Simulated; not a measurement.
**A point defect in Ga2O3: densities and their changes**

Supercell: a = 6.07 Å, b = 7.50 Å, c = 9.49 Å, α = 91.10°, β = 99.20°, γ = 101.68°.

Theory: DFT PBE, scalar-relativistic, plane waves, PAW.

Core electrons are frozen (PAW), so the maps are meaningful between the atoms, not at the nuclei.

### 1. The defect

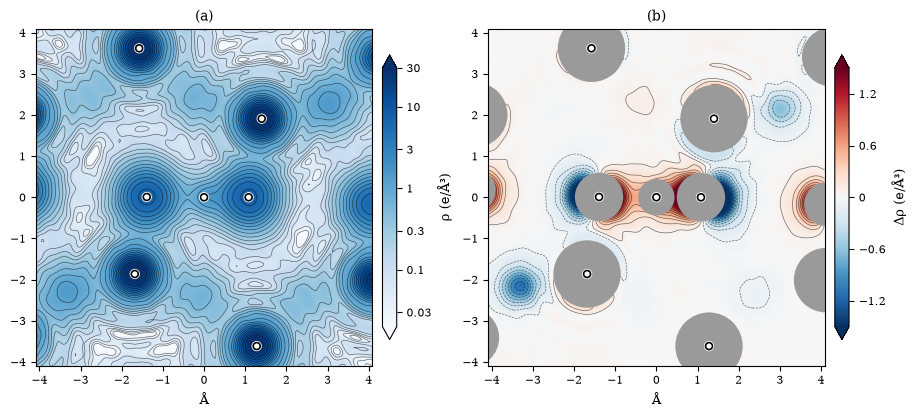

A point defect in Ga2O3, in a 40-site supercell (relaxed): (a) valence pseudo-density and (b) its difference from the perfect crystal, on a plane through the defect site (centre) and two of its neighbours; periodic copies of the defect may show near the edges. Circles mark nuclei; grey discs cover the cores in (b).

Host space group C2/m; k mesh 2×2×1, Gaussian smearing of 0.05 eV; spin-polarised. Periodic copies of the defect are only 6.1 Å apart, so its states may overlap. The defect started at one place with small seeded moments; other sites and spin states weren't tried.

Q: Which defect is it: an oxygen vacancy, interstitial H or a gallium vacancy?

A: Interstitial H: the cell holds an extra atom off the host sites. Counted by group (filled d shells left out), the cell holds 1 valence electron more than the perfect one, and no moment. The electron count is odd, yet no moment remains: both spins share partly filled bands (by smearing, or filled at some k-points only), which isn't shown to be the ground state.

### 2. States near the Fermi level

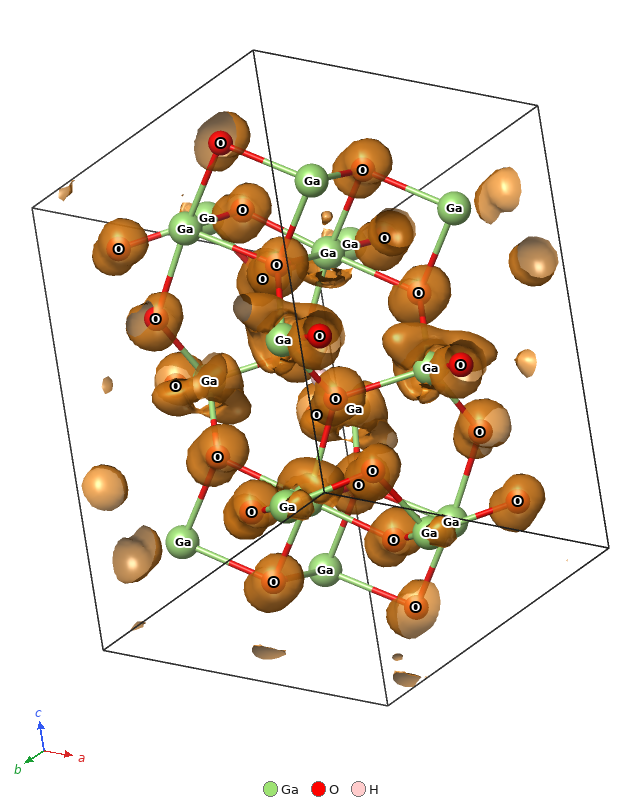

Interstitial H in Ga2O3 (40-site supercell, relaxed). Density of the Kohn–Sham states between −0.25 and +0.25 eV from the Fermi level, scaled to one electron: orange surface at 0.006 1/Å³, in the supercell (defect at the centre) seen at an oblique angle.

Q: Is this a localised defect state, and where does it sit?

A: The state is spread over much of the cell: under 10 % lies on the two atoms within 1.3 Å of the site, out of 41. Shares are sums over atomic cells sized by the Bader volumes. Projected on a minimal set of atomic orbitals, a measure other than the cells, its character is Ga 4s (35 %), O 2s (25 %) and O 2p (25 %). The window holds 1.0 one-electron states a cell. The perfect supercell's gap on this k mesh is 2.4 eV (semilocal functionals narrow gaps, and a coarse mesh can miss the band edges). The defect cell has no gap at its Fermi level, and these states belong to a host band.

### 3. Changing the charge

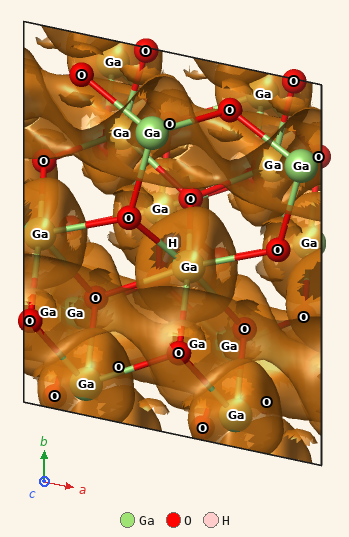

Interstitial H in Ga2O3 (40-site supercell, charge +1 at the neutral defect's positions). Change of density from the neutral defect, for each electron removed, positive where density is lost: orange surfaces at +0.004, none at −0.004 1/Å³, in the supercell (defect at the centre) seen along the c axis (the regions close to the nuclei are left out). Cores are masked to 0.8 Å (Ga), 0.6 Å (O) and 0.4 Å (H).

Host space group C2/m; k mesh 2×2×1, Gaussian smearing of 0.05 eV; spin-polarised; the charge is compensated by a uniform background, with no correction for the cell's size. The H atom has relaxed 1.0 Å away from where it was put; distances are from its end position. Periodic copies of the defect are only 6.1 Å apart, so its states may overlap. The defect started at one place with small seeded moments; other sites and spin states weren't tried.

Q: Does the defect hold the charge?

A: The map is the change of the whole density, so it holds the host's screening as well as the carrier: under 10 % of it stands above the even share that like atoms far from the site hold, and under 10 % lies on the two atoms within 1.3 Å of the site, out of 41.
- Shares are sums over atomic cells sized by the Bader volumes.
- Neither charge state keeps a moment in this calculation; in the one with an odd electron count both spins share partly filled bands, which isn't shown to be the ground state.
- The neutral cell has no gap at its Fermi level: its highest electrons sit in a partly filled band, so moments needn't be whole; PBE's narrow gaps, its spreading of carriers and the small cell can add to this.

Run times: 3.9 min (neutral defect), 12 s (perfect supercell), 110 s (state densities) and 3.7 min (charged defect), on 4 threads of Arm Neoverse N1 (shared host).
